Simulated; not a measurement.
# Calculations on Cs

## 1. Relaxation

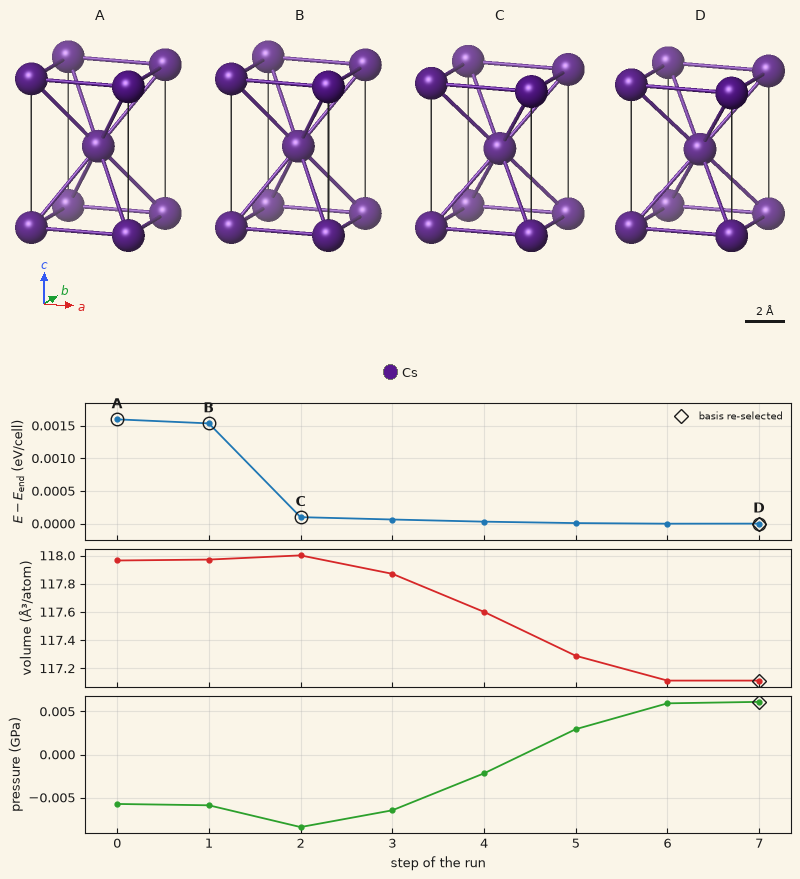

Frames of a relaxation of a crystal of Cs (set up in Immm), marked on the history of the run. The picture is a ball-and-stick view of the cell of the calculation, reduced to other axes, seen slightly off an axis. Lengths and directions refer to the drawn axes.

Case: uniaxial strain along a of +2.0 %; b, c and atoms relaxed.

All numbers below come from DFT PBE, scalar-relativistic, plane waves, PAW.

Input file:
```yaml
crystal:
  lattice:
    - [5.5192519631, 0.0, 0.0]
    - [0.0, 5.3839761797, 0.0]
    - [0.0, 0.0, 7.9396040952]
  atoms:
    - { symbol: Cs, position: [0.0, 0.0, 0.0] }
    - { symbol: Cs, position: [0.5, 0.5, 0.5] }
basis:
  ecutwfc: 420
kpoints:
  mp_grid: { grid: [8, 8, 6] }
hamiltonian:
  xc: pbe
scf:
  occupations: { method: gaussian, width: 0.1 }
output:
  forces: true
  stress: true
  eigenvalues: true
relax:
  adjacent_minimum: "off"
  f_tol: 0.008
  max_steps: 40
  cell: { stress_tol: 0.015, fix: [a, angles] }
```

Command:
```bash
dft run input.yaml --threads 1 --pin off --max-ram 1331MiB --backend cpu --events-out ev --progress --plain --runs-dir out
```

Describe the path.

After 6 accepted moves (7 points after the start) the energy has fallen by 1.6 meV per cell of the calculation. All forces vanish by symmetry, so only the cell relaxes. The pressure goes from −0.01 to 0.01 GPa. The SCF was repeated once at an unchanged geometry on a basis and grid sized afresh for the cell, which shifted the energy by less than 0.05 meV per cell of the calculation at most. The atoms keep their places relative to the cell (all moves are under 0.005 Å). The volume changes by −0.7 %, with a 5.384 → 5.566 Å (+3.4 %), b unchanged at 5.519 Å, c 7.940 → 7.624 Å (−4.0 %). Among the contacts that change: Cs1–Cs1 5.384 → 5.566 Å, Cs1–Cs2 5.534 → 5.467 Å. The space group, which depends on the tolerance, stays Immm (No. 71). The run took of the order of 2.8 core-minutes on a shared host. Energy changes below include the shifts from bases selected anew. From step 0 to 1: energy −0.1 meV per cell of the calculation. From step 1 to 2: energy −1.4 meV per cell of the calculation. From step 2 to 7: volume −0.8 %, energy −0.1 meV per cell of the calculation.

## 2. Relaxation

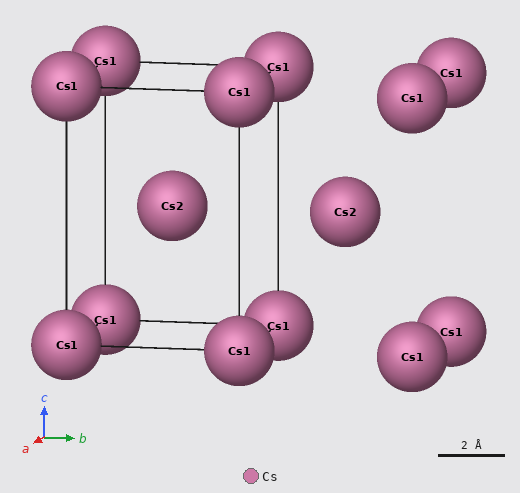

Starting structure of a crystal of Cs (set up in Immm). The picture is a spheres-only view of the cell of the calculation, repeated 1 × 2 × 1 with one cell outlined, seen slightly off an axis.

Case: uniaxial strain along a of -2.0 %; b, c and atoms relaxed.

Computed with DFT PBE, scalar-relativistic, plane waves, PAW.

Input
```yaml
crystal:
  lattice:
    - [5.3028107096, 0.0, 0.0]
    - [0.0, 5.438086493, 0.0]
    - [0.0, 0.0, 8.0193991112]
  atoms:
    - { symbol: Cs, position: [0.0, 0.0, 0.0] }
    - { symbol: Cs, position: [0.5, 0.5, 0.5] }
basis:
  ecutwfc: 420
kpoints:
  mp_grid: { grid: [8, 8, 6] }
hamiltonian:
  xc: pbe
scf:
  occupations: { method: gaussian, width: 0.1 }
output:
  forces: true
  stress: true
  eigenvalues: true
relax:
  adjacent_minimum: "off"
  f_tol: 0.008
  max_steps: 40
  cell: { stress_tol: 0.015, fix: [a, angles] }
```

Run as
```bash
dft run input.yaml --threads 1 --pin off --max-ram 1331MiB --backend cpu --events-out ev --progress --plain --runs-dir out
```

### What does the optimiser find from here?

The energy falls by 0.1 meV per cell of the calculation in 2 accepted moves (3 points after the start). All forces vanish by symmetry, so only the cell relaxes. The pressure goes from 0.03 to 0.02 GPa. At 1 point the geometry stayed and the basis and grid were re-selected for the new cell (energy shift of less than 0.05 meV per cell of the calculation at most each time). The atoms keep their places relative to the cell (all moves are under 0.005 Å). The volume changes by +0.6 %, with a unchanged at 5.303 Å, b 5.438 → 5.476 Å (+0.7 %), c 8.019 → 8.010 Å (−0.1 %). Among the contacts that change: Cs1–Cs1 5.438 → 5.476 Å, Cs1–Cs2 5.523 → 5.529 Å. The space group, which depends on the tolerance, stays Immm (No. 71). The run took about 80 core-seconds on a shared host.

Step by step:

```
step  E − E(0), meV/atom  pressure, GPa  volume, Å³/atom                      note
   0                0.00           0.03          115.628                          
   1                0.00           0.03          115.663                          
   2               -0.05           0.02          116.294                          
   3               -0.05           0.02          116.294  same geometry, new basis
```

## 3. Series

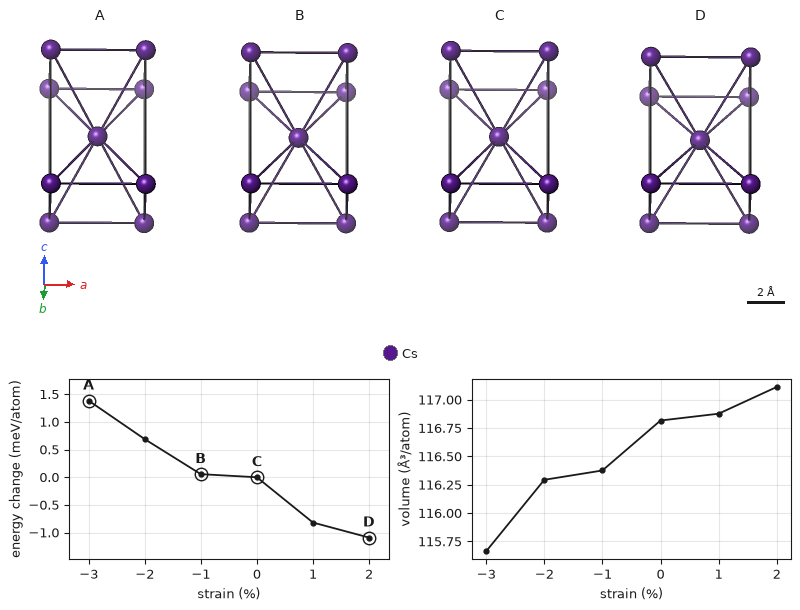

Members of a series of calculations on solid Cs (set up in I4/mmm), marked on the first curve. Style: ball-and-stick. Shown: the cell of the calculation, from a free direction.

These are results of DFT PBE, scalar-relativistic, plane waves, PAW, not measurements. (plane-wave cutoff 420 eV; k-point mesh 8 × 8 × 6; occupations gaussian; smearing width 0.1 eV; no spin polarisation)

**Describe the series.**

Uniaxial strain along a; b, c and atoms relaxed. A (strain −3.0 %): energy change 1.4 meV/atom, volume 115.66 Å³ per atom. B (strain −1.0 %): energy change 0.1 meV/atom, volume 116.38 Å³ per atom. C (strain 0.0 %): energy change 0.0 meV/atom, volume 116.82 Å³ per atom. D (strain 2.0 %): energy change −1.1 meV/atom, volume 117.11 Å³ per atom. The rest compares A with D. Cell: a 5.249 → 5.519 Å (+5.2 %), b 5.472 → 5.566 Å (+1.7 %), c 8.054 → 7.624 Å (−5.3 %). Volume +1.3 %. Some distances before and after: Cs–Cs 5.249 → 5.519 Å, Cs–Cs 5.472 → 5.566 Å, Cs–Cs 5.531 → 5.467 Å.
